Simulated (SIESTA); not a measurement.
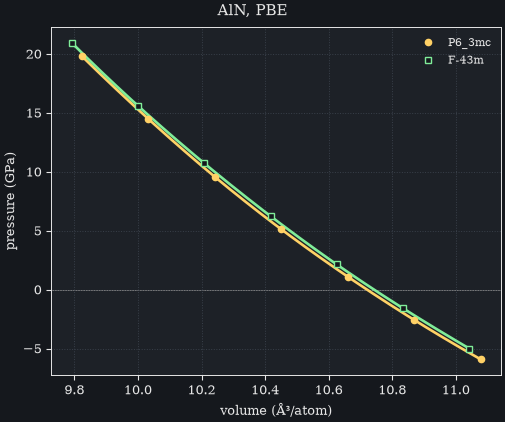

Pressure against volume, with one curve for each structure, for AlN.

Settings that differ: P6_3mc: k mesh 10×10×6; F-43m: k mesh 10×10×10.

The fitted equilibrium volumes, smallest first, are P6_3mc 10.719, F-43m 10.742 Å³/atom. The fitted bulk moduli, smallest first, are F-43m 191.8, P6_3mc 192.0 GPa. For P6_3mc, the pressure falls from 19.80 GPa at volume 9.82 Å³/atom to −5.91 GPa at 11.08 Å³/atom, and changes sign near 10.72 Å³/atom. For F-43m, the pressure falls from 20.93 GPa at volume 9.79 Å³/atom to −5.00 GPa at 11.04 Å³/atom, and changes sign near 10.74 Å³/atom.

Method: DFT in numerical atomic orbitals with pseudopotentials, no spin polarisation; energies at scaled volumes of the given cell, shape and fractions fixed, counted from the fit's minimum, third-order Birch-Murnaghan fit (SIESTA 5.4.2). Level: PBE.

```tsv
setting	value
occupations	Fermi–Dirac
smearing width	0.05 eV
potentials	PseudoDojo 0.4 standard, converted to PSML, two zetas on semicore shells
```

Limits of the calculation: mulliken charges mean little with such far-reaching orbitals; the atomic fractions, and in a volume scan the shape, are frozen while scaling, which makes layered, chain and framework solids too stiff.

Cost: of two timed runs behind this (PBE equation of state; inputs of 2 to 4 atoms), the shorter needed 8.4 min of wall time and the longer 24 min, on one thread of Arm Neoverse V1 or Intel Xeon 6975P-C (Granite Rapids). The hosts were shared with other jobs, which can slow a run.
